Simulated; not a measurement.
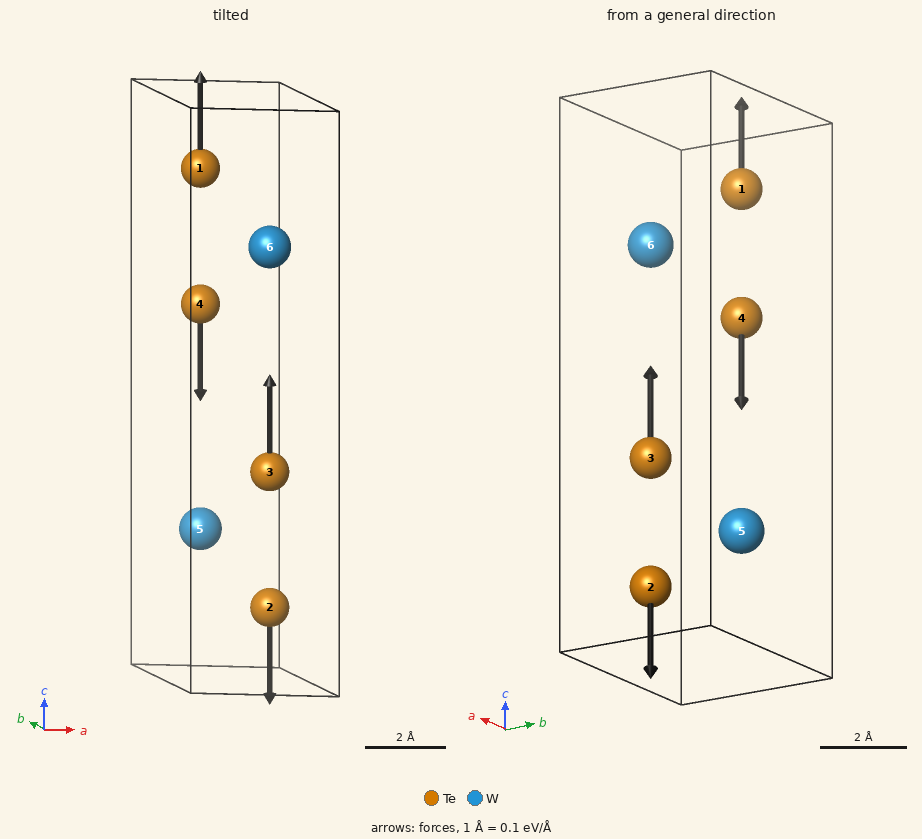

View slightly off an axis and from a general direction, drawn as a spheres-only model. Atoms at the boundary of the simulation cell (the box) are drawn once for each face, edge or corner they touch. The arrows are the computed forces on the atoms.

System: Te₂W. Level of theory and settings: unnamed code, DFT, PBE, plane waves, PAW, E_cut = 420 eV, 12×12×2 k-mesh, Fermi-Dirac smearing of 0.02 eV, no spin polarisation.

### Are the forces small enough to call this converged?

No. The atoms still feel forces of up to about 0.2 eV/Å, far above a usual threshold of 0.01 to 0.03 eV/Å.

### Which atom has the biggest force on it?

All Te atoms, about 0.2 eV/Å.

The structure was taken from a structure listed in the Materials Project. The cell was then strained or its atoms displaced on purpose. It went into a calculation with the program.

The PBE single point behind this (6 atoms in its input) needed 5.8 s of wall time on 4 threads of Arm Neoverse V1, with a peak memory of 0.68 GiB. The host was shared, and the program was a development build.
